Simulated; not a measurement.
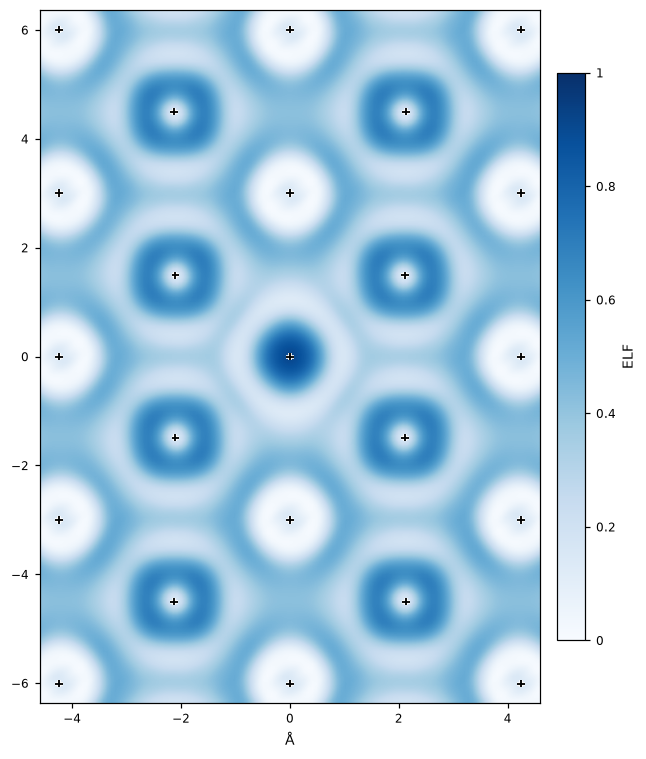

The electron localisation function on a plane through atoms (crosses mark nuclei in the plane).

The calculation used DFT PBE, scalar-relativistic, plane waves, PAW.

Candidates:
A. MnAl$_{15}$Ru$_{16}$ (cell with a defect), a = 8.50 Å, b = 8.50 Å, c = 8.50 Å, α = 60.00°, β = 60.00°, γ = 60.00°. Spin-polarised.
B. Rh (interface cell), a = 2.71 Å, b = 11.49 Å, c = 16.84 Å, α = 90.00°, β = 90.00°, γ = 90.00°. Computed without spin polarisation.

> Which system is this?

Candidate A: MnAl$_{15}$Ru$_{16}$ on the (101̄) plane of the calculation cell, which holds Mn, Al and Ru. Mn–Ru (2.58 Å): the ELF is about 0.35 at the midpoint. Al–Ru (2.59 Å): the ELF is about 0.40 at the midpoint.

Time and hardware: of two timed runs behind this, the shorter needed 87 s of wall time and the longer 38 min, on 4 threads of AMD EPYC 7R43 (Zen 3) or Intel Xeon 6975P-C (Granite Rapids). Shared hosts; development build.
